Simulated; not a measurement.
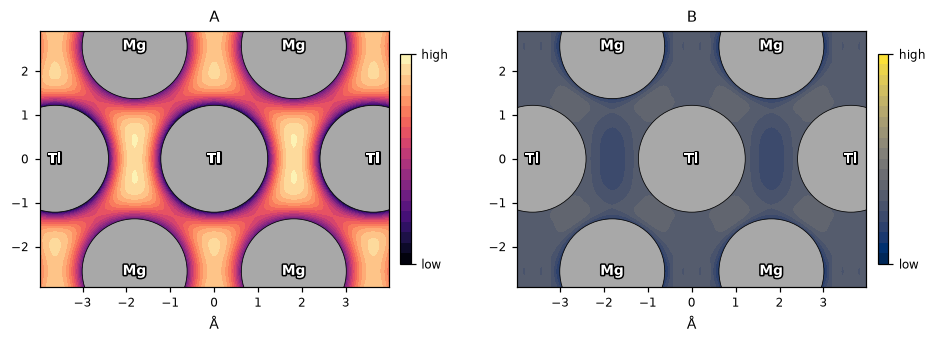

MgTl: 2 fields on the (011) plane of the conventional cell, with unlabelled colour scales. Grey discs cover the atomic cores.

Space group Pm-3m.

These are results of Kohn-Sham DFT of a periodic cell, PBEsol, PseudoDojo standard, not measurements.

Which field does each panel show? The fields are: electron localisation function and electrostatic potential energy of an electron.

Answer. Panel A: electrostatic potential energy of an electron (low next to the atoms, rising into the space between them). Panel B: electron localisation function. From the grid: Mg–Tl (3.14 Å): the ELF is about 0.35 at the midpoint.

Run time: the PBEsol single point behind this needed 1.9 s on 2 threads of Intel Xeon Platinum 8259CL (Skylake/Cascade Lake). Shared host; development build.
